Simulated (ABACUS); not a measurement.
```xyz
8
Lattice="5.4700 0.0000 0.0000 0.0000 5.4700 0.0000 0.0000 0.0000 5.4700" Properties=species:S:1:pos:R:3 pbc="T T T"
Ag    0.0000    0.0000    0.0000
Ag    2.7350    2.7350    0.0000
Ag    2.7350    0.0000    2.7350
Ag    0.0000    2.7350    2.7350
Cl    2.7350    0.0000    0.0000
Cl    0.0000    2.7350    0.0000
Cl    0.0000    0.0000    2.7350
Cl    2.7350    2.7350    2.7350
```

Space group Fm-3m; computed pressure about 3 GPa in this cell.

Theory: Kohn-Sham DFT of a periodic cell, r2SCAN, SG15 ONCV 1.2 PBE in ABACUS.

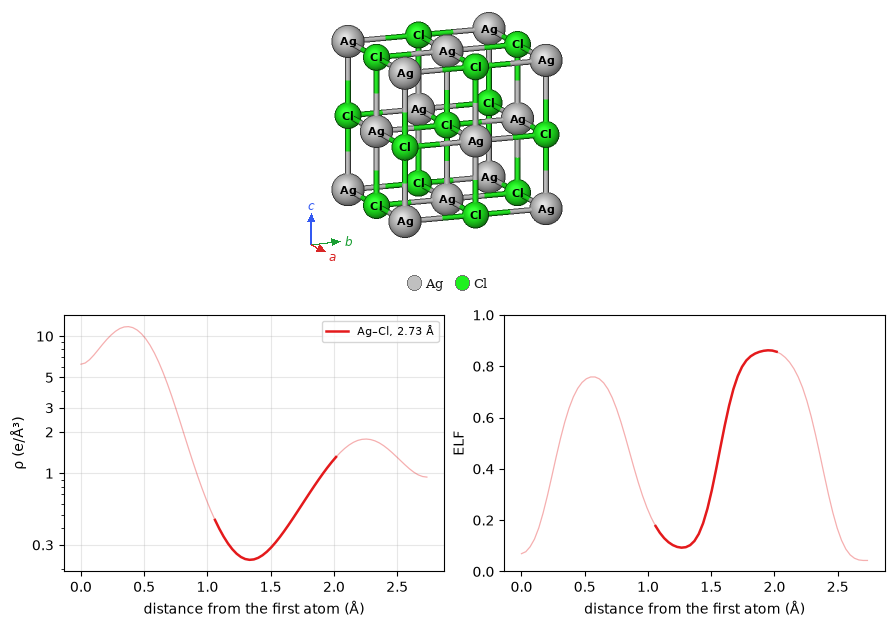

AgCl. Valence charge density (pseudo) and electron localisation function along straight lines between neighbouring atoms. Thin, pale parts lie inside the atomic spheres. The structure is drawn too.

In a pseudopotential calculation such maps are meaningful between the atoms, not at the nuclei.

What can be read from the curves?

Ag–Cl (2.73 Å): ρ at the midpoint is about 0.24 e/Å³; the ELF peaks at about 0.85 in the valence shell of Cl, 0.8 Å from its nucleus, and drops to about 0.10 between the two atoms; no localised pair shows between them.

The r2SCAN band structure behind this (2 atoms in its input) needed 16 s of wall time on 4 MPI ranks of Intel Xeon Platinum 8488C (Sapphire Rapids). The host was shared with other jobs, which can slow a run.
